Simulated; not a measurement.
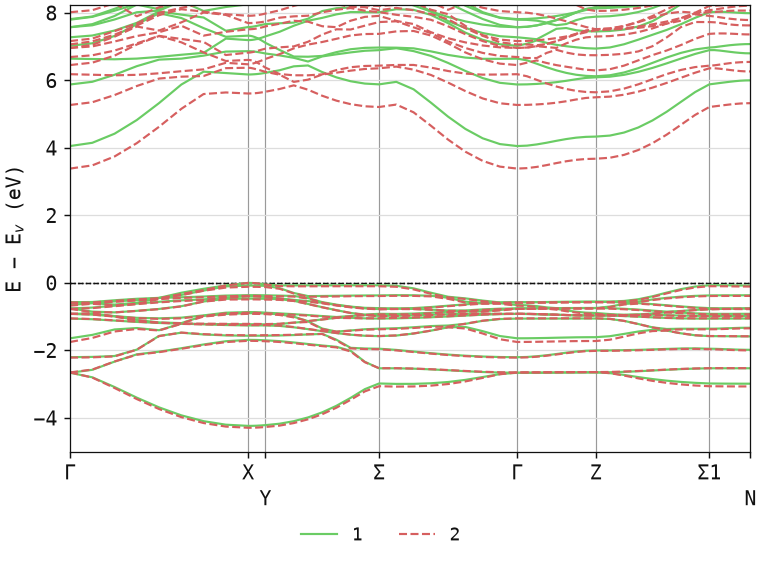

Band structures of Cs₂CdCl₄, space group I4/mmm, 7 atoms in the primitive cell (a = 5.260 Å, c = 16.880 Å (tetragonal axes)), by two methods on the same cell. Each is counted from its own valence-band top.

**Which curve is which? The methods: PBE, r2SCAN.**

1 is r2SCAN; 2 is PBE. r2SCAN gives a gap of 4.06 eV along the path and PBE gives a gap of 3.39 eV along the path.

Settings. r2SCAN: all-electron LAPW, no spin polarisation, no spin-orbit coupling, 7×7×7 k mesh, Fermi-Dirac smearing of 0.05 eV. PBE: all-electron LAPW, no spin polarisation, no spin-orbit coupling, 7×7×7 k mesh, Fermi-Dirac smearing of 0.05 eV.

In reduced coordinates of the cell that was run, X is (−0.5, 0.5, 0), Y is (−0.5, 0.5, −0.049), Σ is (−0.274, 0.274, −0.274), Z is (0.5, 0.5, −0.5), Σ1 is (0.274, 0.726, −0.726) and N is (0, 0.5, −0.5). LDA, GGA and most meta-GGA functionals understate gaps.

Wall time of the runs with 7 atoms in the input: PBE band structure, 58 s; r2SCAN band structure, 58 s. They ran on 4 threads of Arm Neoverse V2. This isn't a like-for-like benchmark. The hosts were shared, and the program was a development build.
